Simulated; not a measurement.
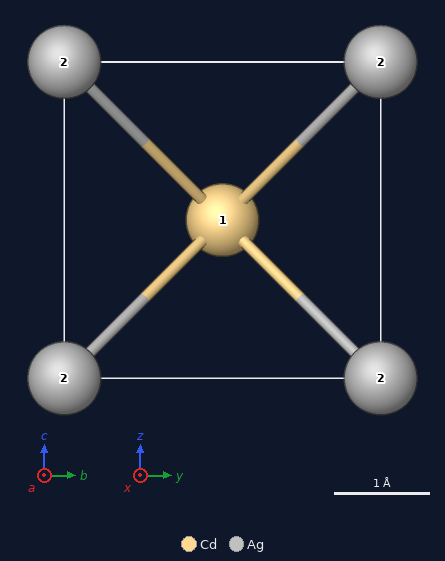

A scan of crystalline CdAg (Pm-3m): the cell is strained equally along x and y and separately along z, with the atoms kept at their fractional coordinates. x, y and z are the Cartesian axes of the input. The picture shows the reference cell. Style: ball-and-stick. Shown: the cell of the calculation, along the a axis.

Level of theory: DFT PBEsol, scalar-relativistic, plane waves, PAW. Settings: plane-wave cutoff 420 eV; k-point mesh 14 × 14 × 14; occupations gaussian; smearing width 0.15 eV; no spin polarisation. Energies (free energies at the smearing named) are counted from the cell as listed in its source, which wasn't relaxed.

The input:
```yaml
crystal:
  lattice:
    - [3.33, 0.0, 0.0]
    - [0.0, 3.33, 0.0]
    - [0.0, 0.0, 3.33]
  atoms:
    - { symbol: Cd, position: [0.5, 0.5, 0.5] }
    - { symbol: Ag, position: [0.0, 0.0, 0.0] }
basis:
  ecutwfc: 420
kpoints:
  mp_grid: { grid: [14, 14, 14] }
hamiltonian:
  xc: pbesol
scf:
  occupations: { method: gaussian, width: 0.15 }
output:
  forces: true
  stress: true
  eigenvalues: true
```

Run as
```bash
dft run input.yaml --threads 1 --pin off --max-ram 2560MiB --backend cpu --events-out ev --progress --plain --runs-dir out
```

**What energies does the calculation give on a grid with rows −0.050, −0.025, 0.000, 0.025, 0.050 and columns −0.050, −0.025, 0.000, 0.025, 0.050 (strain along x and y; strain along z)?**

Rows: strain along x and y; columns: strain along z; values in meV/atom.

```tsv
	−0.050	−0.025	0.000	0.025	0.050
−0.050	113.9	71.2	39.7	17.5	4.4
−0.025	39.3	16.4	3.4	−2.2	−1.3
0.000	5.1	−1.6	0.0	8.1	21.0
0.025	2.3	8.8	22.2	41.1	63.9
0.050	23.6	41.1	63.8	91.1	121.8
```

In pairs of (strain along x and y; strain along z): the lowest computed point lies at (−0.025, 0.025) (−2.2 meV/atom), the highest at (0.050, 0.050) (121.8 meV/atom). The valley is tilted: raising the in-plane strain is made harder by raising the strain along z. Over the ranges scanned the energy rises more along the first axis, the in-plane strain. The pressure runs from −10.0 GPa at (0.050, 0.050) to 19.0 GPa at (−0.050, −0.050).

Timing: 25 of the runs behind this (PBEsol single point; inputs of 2 atoms) took 4.5 to 16 s of wall time each (median 11 s), on one thread of Arm Neoverse V1. The hosts were shared with other jobs. The program was a development build.
